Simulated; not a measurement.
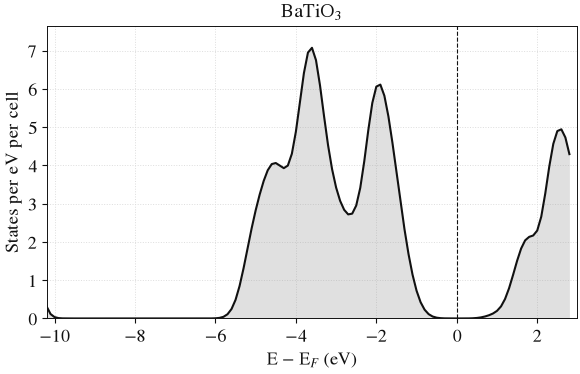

Density of states. Energies are counted from the Fermi level. The DOS curve is built from the levels of the k mesh with Gaussians 0.55 eV wide, which also blur the band edges; ripples of that width can come from the mesh.

Calculation on BaTiO3, space group P4mm (No. 99), 5 atoms in the cell, relaxed with r2SCAN; a = 3.972 Å, c = 4.113 Å (tetragonal axes).

Level of theory: PBE, built-in PAW set, no spin polarisation, no spin-orbit coupling, 6×6×6 k mesh, 420 eV cutoff, Fermi-Dirac smearing of 0.02 eV.

Metal or insulator, going by the density of states?

There is a gap; over the k points computed it is 1.87 eV (indirect; the smallest direct gap on the k mesh is 2.34 eV).

LDA, GGA and most meta-GGA functionals understate gaps. The cell is at 3 GPa in this functional. The cell comes from a database of computed structures, and whether it is the stable form of this composition wasn't checked.

Run time: the PBE band structure behind this (5 atoms in its input) took 5.5 s of wall time on 4 threads of AMD EPYC (Zen 3), with a peak memory of 0.46 GiB. The host was shared, and the program was a development build.
